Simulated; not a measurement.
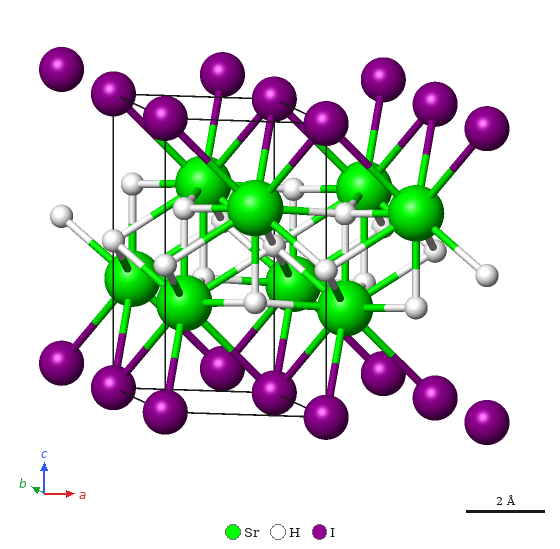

The starting point is a crystal of Sr2H3I (built on the database structure type) at its r2SCAN-relaxed geometry. A ball-and-stick model of the cell of the calculation, repeated 2 × 2 × 1 with one cell outlined, seen slightly off an axis.

The calculation used an electronic-structure code, DFT, PBE, plane waves, PAW. Settings: plane-wave cutoff 420 eV; k-point mesh 12 × 12 × 4; occupations fermi dirac; smearing width 0.02 eV; no spin polarisation.

Change: All lengths are scaled by +5.3 % (volume +16.6 %). The atoms were relaxed with r2SCAN under that strain, and this is a single point on that geometry.

**What does the calculation give for the changed structure?**

The energy rises by 37.3 meV per atom. The pressure goes from 0.3 to −3.4 GPa. The principal stresses (compression positive) are −3.1 GPa along c and −3.6 GPa across it. The largest forces, 0.021 eV/Å, act on 2 Sr atoms of the calculation's cell. The band gap goes from 2.11 to 1.98 eV. Near-neighbour distances before and after: I–Sr 3.474 → 3.683 Å, H–Sr 2.463 → 2.500 to 2.593 Å, H–Sr 2.803 → 2.932 Å. The space group stays P-3m1 (No. 164).

Drawn alike, the variant:

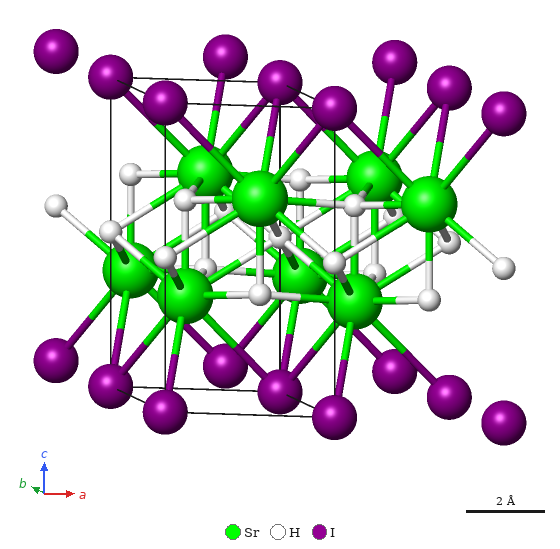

Of two timed runs behind this (PBE single point; inputs of 6 atoms), the shorter took 4.1 s of wall time and the longer 4.9 s, on 4 threads of Arm Neoverse V1. Launch command: `dft run input.yaml --threads 4 --pin off --max-ram 4608MiB --backend cpu --events-out ev --progress --plain --runs-dir out`. The hosts were shared, and the program was a development build.
